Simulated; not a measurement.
A series of calculations on SnSe

Part 1: Relaxation

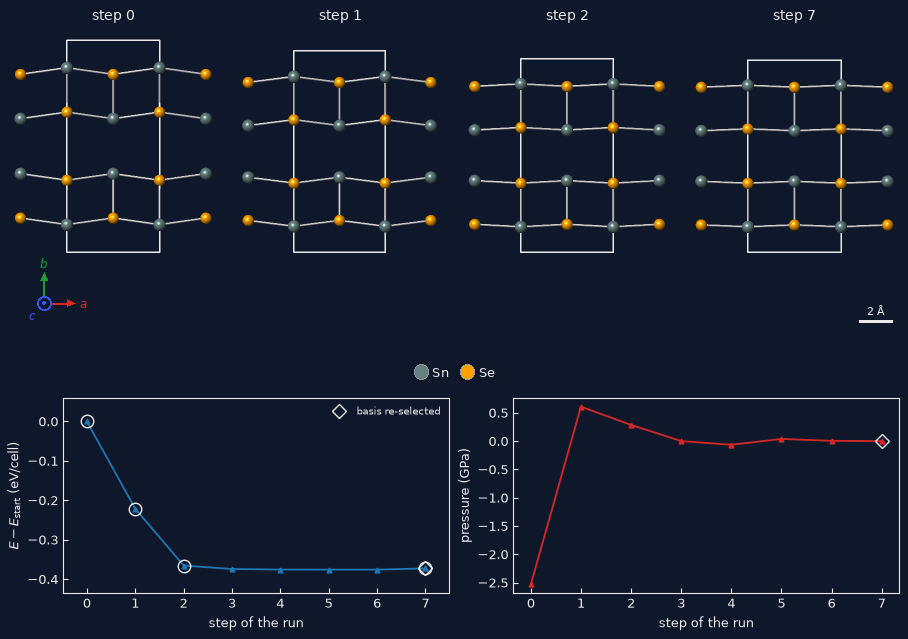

Frames of a relaxation of solid SnSe (set up in Pmmn), marked on the history of the run. Style: ball-and-stick. Shown: the cell of the calculation, along the c axis.

Computed with an electronic-structure code, DFT PBEsol, scalar-relativistic, plane waves, PAW. Set-up: plane-wave cutoff 420 eV; k-point mesh 6 × 4 × 12; occupations gaussian; smearing width 0.1 eV; no spin polarisation; cell and atoms relaxed; force threshold 0.005 eV/Å; at most 80 steps.

Q: Describe the path.

A: The largest moves relative to the cell, 0.26 Å, are those of Sn atoms. Largest moves by element: Sn 0.26 Å, Se 0.25 Å. Cell: a 5.744 → 5.775 Å (+0.5 %), b 13.133 → 11.907 Å (−9.3 %), c 3.046 → 3.001 Å (−1.5 %). Volume −10.2 %. Near-neighbour distances that change, for instance: Se–Sn 2.774 → 2.699 Å, Se–Sn 2.906 → 2.890 Å. Bond angles that change, for instance: Sn–Se–Sn 162.5° → 175.3°, Se–Sn–Se 162.5° → 175.3°, Sn–Se–Sn 98.4° → 92.4°. The space group (tolerance 0.01 Å) goes from Pmmn (No. 59) to Cmmm (No. 65). After 6 accepted moves (7 points after the start) the energy has fallen by 0.373 eV per cell of the calculation. Largest force component: 0.17 eV/Å at the start, 0.00067 eV/Å at the end. The pressure goes from −2.53 to 0.00 GPa. At 1 point the geometry stayed and the basis and grid were re-selected for the new cell (energy shift of 3.1 meV per cell of the calculation at most each time). The run took 7.1 min on 2 threads of Arm Neoverse V2, with other jobs on the host, peak memory 1.2 GiB. Energy changes below include the shifts from bases selected anew. From step 0 to 1: Sn atoms move most (0.06 Å), volume −7.8 %, energy −0.221 eV per cell of the calculation. From step 1 to 2: Se atoms move most (0.18 Å), volume −2.7 %, energy −0.144 eV per cell of the calculation. From step 2 to 7: Sn atoms move most (0.06 Å), volume +0.1 %, energy −7.3 meV per cell of the calculation.

```json
{"step": "0", "E − E(0), meV/atom": "0.00", "largest force component, eV/Å": "0.1667", "pressure, GPa": "-2.53", "volume, Å³/atom": "28.721", "note": ""}
{"step": "1", "E − E(0), meV/atom": "-27.65", "largest force component, eV/Å": "0.2924", "pressure, GPa": "0.61", "volume, Å³/atom": "26.477", "note": ""}
{"step": "2", "E − E(0), meV/atom": "-45.66", "largest force component, eV/Å": "0.0194", "pressure, GPa": "0.29", "volume, Å³/atom": "25.756", "note": ""}
{"step": "3", "E − E(0), meV/atom": "-46.76", "largest force component, eV/Å": "0.0422", "pressure, GPa": "0.00", "volume, Å³/atom": "25.726", "note": ""}
{"step": "4", "E − E(0), meV/atom": "-46.93", "largest force component, eV/Å": "0.0127", "pressure, GPa": "-0.06", "volume, Å³/atom": "25.824", "note": ""}
{"step": "5", "E − E(0), meV/atom": "-46.96", "largest force component, eV/Å": "0.0048", "pressure, GPa": "0.04", "volume, Å³/atom": "25.772", "note": ""}
{"step": "6", "E − E(0), meV/atom": "-46.96", "largest force component, eV/Å": "0.0013", "pressure, GPa": "0.01", "volume, Å³/atom": "25.790", "note": ""}
{"step": "7", "E − E(0), meV/atom": "-46.57", "largest force component, eV/Å": "0.0007", "pressure, GPa": "0.00", "volume, Å³/atom": "25.790", "note": "same geometry, new basis"}
```

Part 2: Scan

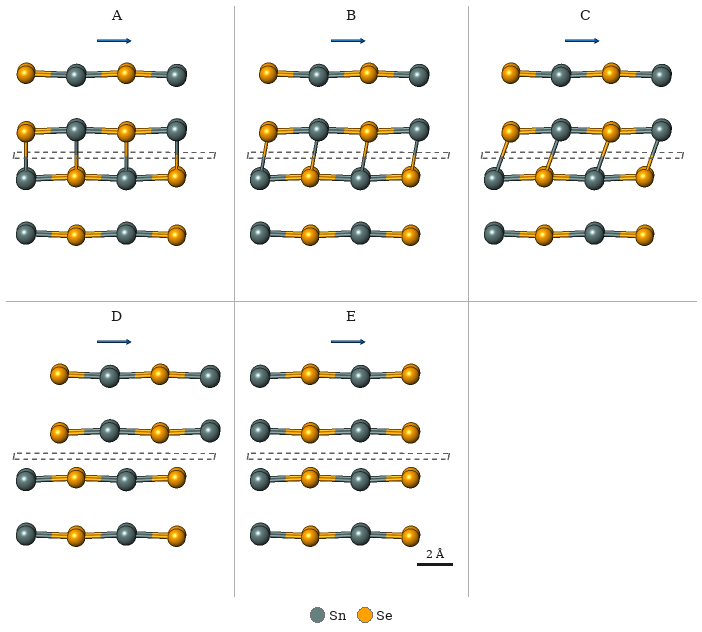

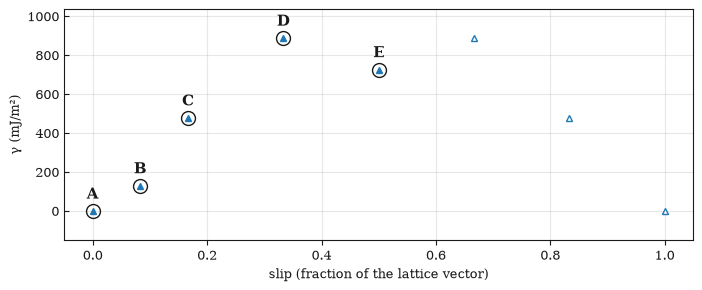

A scan of solid SnSe (Pmmn): the crystal above a cut along the (0 1 0) plane of the conventional cell (between a plane of Se/Sn below and one of Se/Sn above, 2.58 Å apart) is slid rigidly by fractions of an in-plane lattice vector 5.77 Å long (a generalised stacking fault). One cut stands in each cell, which starts 11.9 Å high; nothing is relaxed, and the dashed outline marks the cut, the arrow on top the direction of slip. The lettered frames are marked on the plot. Hollow markers are points alike by symmetry, not computed again. The picture is a ball-and-stick view of the layers on both sides of the cut, seen from the side, nearly along the cut plane.

All numbers below come from DFT PBEsol, scalar-relativistic, plane waves, PAW. Set-up: plane-wave cutoff 420 eV; k-point mesh 13 × 7 × 4; occupations gaussian; smearing width 0.15 eV; no spin polarisation. Energies (free energies at the smearing named) are counted from the relaxed crystal.

### What does the scan show?

The curve starts and ends at zero, since a full lattice vector restores the crystal. Its highest computed point is 888 mJ/m² at slip 0.333 and 0.667. The points are too sparse to place its extrema closely. Relaxation across the fault would lower the values.

The computed points:

```
slip (fraction of the lattice vector)  γ (mJ/m²)
                                0.000          0
                                0.083        130
                                0.167        478
                                0.333        888
                                0.500        727
                                0.667        888
                                0.833        478
                                1.000          0
```

Points that are alike by symmetry were computed once.

Part 3: Scan

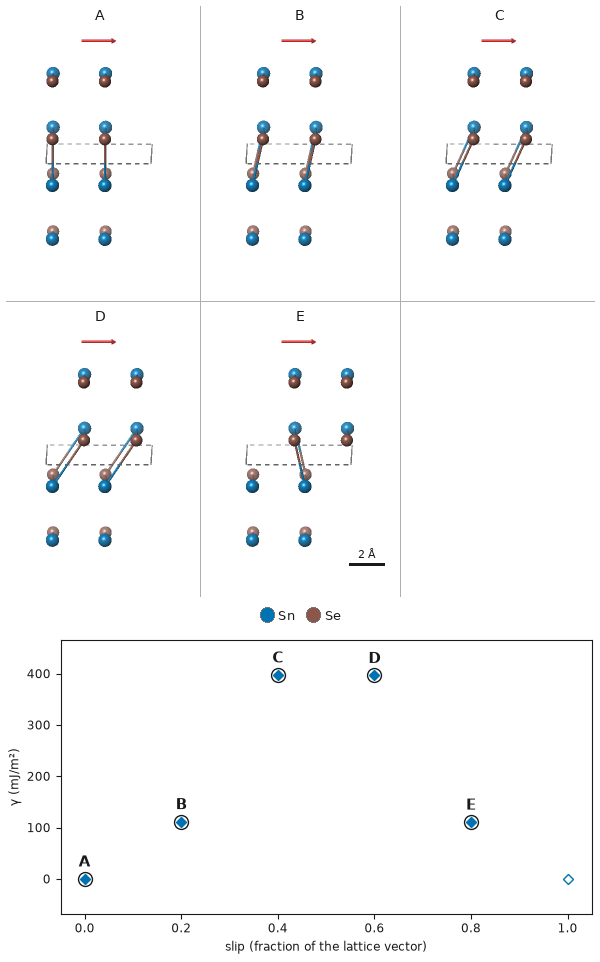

Energy scan for solid SnSe (Pmmn), in which the crystal above a cut along the (0 1 0) plane of the conventional cell (between a plane of Se/Sn below and one of Se/Sn above, 2.58 Å apart) is slid rigidly by fractions of an in-plane lattice vector 3.00 Å long (a generalised stacking fault). One cut stands in each cell, which starts 11.9 Å high; nothing is relaxed, and the dashed outline marks the cut, the arrow on top the direction of slip. The lettered frames are marked on the plot. Hollow markers are points alike by symmetry, not computed again. The picture is a ball-and-stick view of the layers on both sides of the cut, seen from the side, nearly along the cut plane.

Level of theory: DFT PBEsol, scalar-relativistic, plane waves, PAW. (plane-wave cutoff 420 eV; k-point mesh 13 × 7 × 4; occupations gaussian; smearing width 0.15 eV; no spin polarisation). Energies (free energies at the smearing named) are counted from the relaxed crystal.

### Read off the main features of the energy profile.

The curve starts and ends at zero, since a full lattice vector restores the crystal. Its highest computed point is 398 mJ/m² at slip 0.40. The points are too sparse to place its extrema closely. Relaxation across the fault would lower the values.
